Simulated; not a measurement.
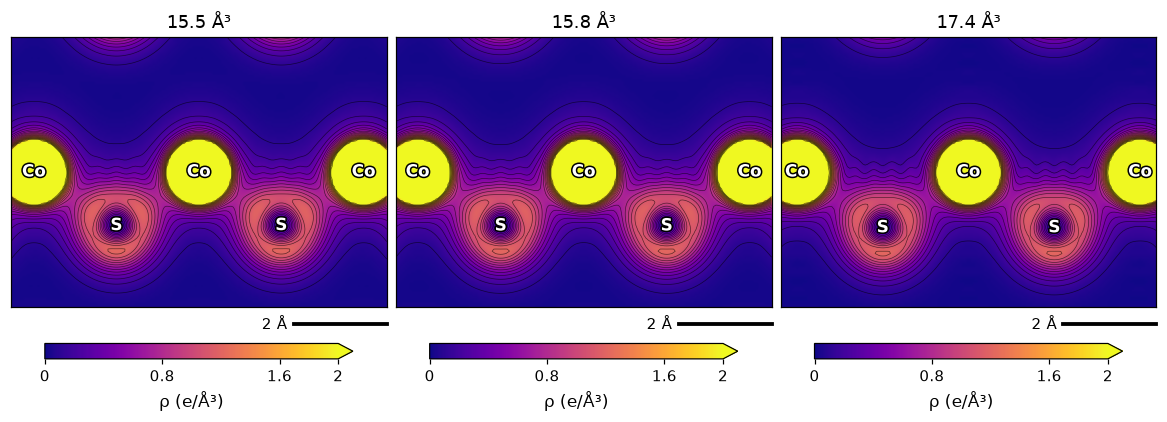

CoS. The valence pseudo-density of cells scaled evenly to different volumes (given per atom above each panel), on the (100) plane of each (indices in the axes of the cell below), at one length scale and on one colour scale.

A structure from a database of computed crystals, not necessarily the ambient phase; spin-polarised.

Computed with Kohn-Sham DFT of a periodic cell, PBE, built-in PAW.

In a PAW calculation such maps are meaningful between the atoms, not at the nuclei.

The largest cell:

```
Co S
1.0
     3.69444    0.00000    0.00000
     0.00000    3.69444    0.00000
     0.00000    0.00000    5.11120
Co S
2 2
Direct
  0.50000 0.50000 0.00000
  0.00000 0.00000 0.00000
  0.00000 0.50000 0.23491
  0.50000 0.00000 0.76509
```

| volume (Å³/atom) | Co–S contact in the plane (Å) | ρ at its midpoint (e/Å³) | pressure (GPa) | largest moment (μB) | 
| --- | --- | --- | --- | --- |
| 15.47 | 2.117 | 0.778 | 12.2 | 0.42 | 
| 15.80 | 2.132 | 0.756 | 8.8 | 0.43 | 
| 16.45 | 2.161 | ? | ? | ? | 
| 17.44 | 2.203 | 0.663 | −3.5 | 0.48 | 

Q: Estimate the missing row, and compare with the calculation.

A: Over the known rows ln ρ falls by 1.86 per Å of Co–S distance (a least-squares line), which gives 0.717 e/Å³ at 2.161 Å; the calculation gives 0.717 e/Å³. For the pressure, a straight line in volume between the neighbouring rows gives 3.9 GPa; the calculation gives 3.1, lower because pressure rises ever faster on compression. For the largest moment, a straight line in volume between the neighbouring rows gives 0.45 μB; the calculation gives 0.45.

Timing: 4 timed runs behind this (PBE single point; inputs of 4 atoms) needed 6.1 to 8.8 s of wall time each, on 2 threads of Arm Neoverse V2. Launch command: `dft run input.yaml --threads 2 --pin off --max-ram 5120MiB --backend cpu --events-out ev --progress --plain --runs-dir out`. The hosts were shared, and the program was a development build.
